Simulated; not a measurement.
HgSe

Input

```
crystal:
  lattice:
    - [3.8278971637, -2.2113250462, 0.0]
    - [3.8278971637, 2.2113250462, 0.0]
    - [-0.0072143925, 0.0, 9.9016019004]
  atoms:
    - { symbol: Hg, position: [0.27822435, 0.72177565, 0.0] }
    - { symbol: Hg, position: [9.866e-05, 0.2788046, 0.66667271] }
    - { symbol: Hg, position: [0.7211954, 0.99990134, 0.33332729] }
    - { symbol: Se, position: [0.50604377, 0.49395623, 0.5] }
    - { symbol: Se, position: [0.99979557, 0.50637324, 0.16664877] }
    - { symbol: Se, position: [0.49362676, 0.00020443, 0.83335123] }
kpoints:
  mp_grid: { grid: [6, 6, 2] }
hamiltonian:
  xc: pbesol
scf:
  occupations: { method: fermi_dirac, width: 0.03 }
relax:
  f_tol: 0.01
  cell: {}
  max_steps: 120
output:
  write_density: true
  write_potential: true
  elf: true
  volumetric_format: npy
```

Launched as:

```sh
dft run input.yaml --threads 2 --pin off --max-ram 20275MiB --backend cpu --events-out ev --progress --plain --runs-dir out
```

Below, planes, directions and counts refer to the conventional cell (a = 4.26 Å, b = 4.26 Å, c = 9.69 Å, α = 90.00°, β = 90.00°, γ = 120.00°).

The fields are those of the relaxed geometry.

Space group P3₂21; a structure from a database of computed crystals, not necessarily the ambient phase; started from the database structure prototype, which need not be the ambient phase.

All numbers below come from an electronic-structure code, DFT, PBEsol, plane waves, PAW.

Core electrons are frozen (PAW), and the valence fields are smoothed inside the atomic spheres.

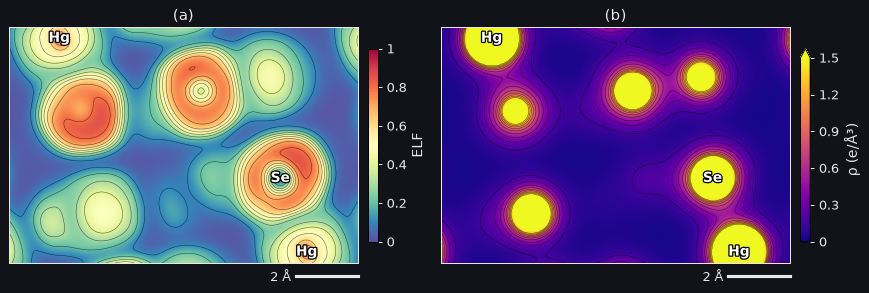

Figure 1. (a) electron localisation function; (b) valence electron density on the (111) plane of the conventional cell.

What do the fields say about this system?

Answer. Atoms in the plane: Hg and Se. Atoms just off the plane (Hg, 0.6 Å away and Se, 0.4 Å away) can leave unmarked features too. Hg–Se (2.54 Å): the density is about 0.53 e/Å³ at the midpoint; the ELF is about 0.40 at the midpoint and 0.25 at its lowest between the atoms. Between the atoms the lowest density in this plane is 0.02 e/Å³. The features right at Hg lie inside the PAW spheres, where the map follows smoothed inner orbitals and isn't to be read closely.

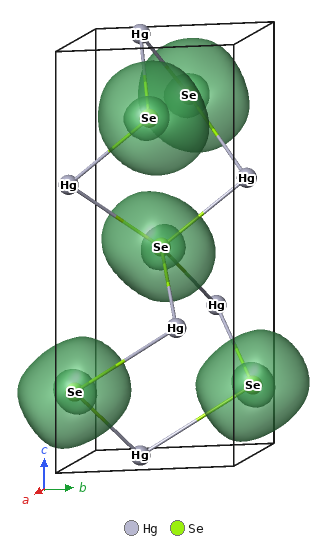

Figure 2. Isosurface of the ELF at 0.6 (green), seen slightly off an axis. Only the valence region is drawn (cores and ρ < 0.01 e/Å³ removed). Sticks mark near contacts.

Identify the bonds, lone pairs and shells in this picture.

Answer. The surface consists of three regions wrapped around Se (the valence shell of each), counted in one cell of 6 atoms. Any copies at cell faces, edges or corners count once.

Does the calculation make it a metal, or give it a gap?

Answer. It is gapped, with a Kohn–Sham gap of 0.63 eV on the k-point mesh, an upper bound to the gap of this method.

Cost: the PBEsol relaxation behind this (6 atoms in its input) took 64 s of wall time on 2 threads of AMD EPYC 7R13 (Zen 3), with a peak memory of 0.76 GiB. The host was shared, and the program was a development build.
